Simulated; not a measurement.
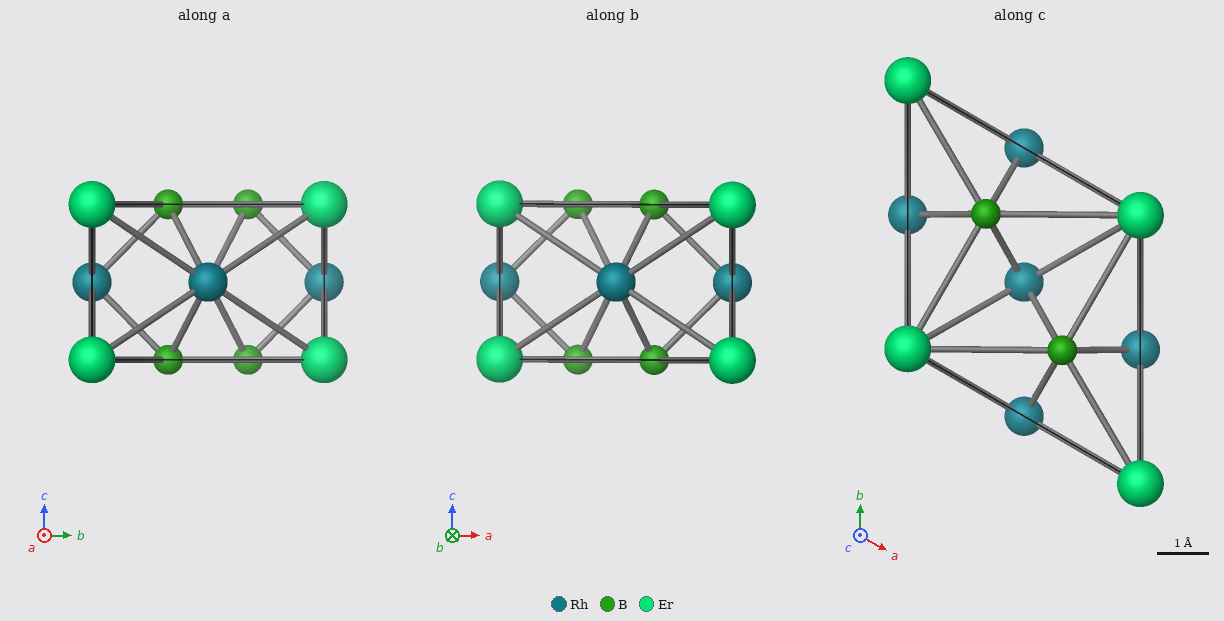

The image is a ball-and-stick drawing of a crystal, viewed along the a axis, along the b axis and along the c axis. One unit cell is framed, with atoms on its boundary repeated.

Cell parameters: a = 5.31 Å, b = 5.30 Å, c = 3.07 Å, α = 89.82°, β = 90.35°, γ = 120.08°.

The composition is ErB₂Rh₃.

Question: How far does the bonding extend?

Answer: The bonds build a three-dimensional framework.

Question: What is the undistorted parent?

Answer: Strictly the space group is C2/m (No. 12, within 0.01 Å). It is a distorted form of a primitive hexagonal structure, space group P6/mmm (No. 191) within 0.25 Å: CeCo₃B₂ type.

Shown is a structure as deposited in the Crystallography Open Database, scaled to 97.3 % of the listed volume, as it stood before any relaxation. The program was used for an electronic-structure calculation on it.

At this level of theory the cell isn't at rest (compressed, at 14 GPa), so its distances can differ from those at equilibrium, the more so the softer the solid.

Cost: the run behind this (6 atoms in its input) took 92 s of wall time on one thread (processor not recorded). The program was a development build.
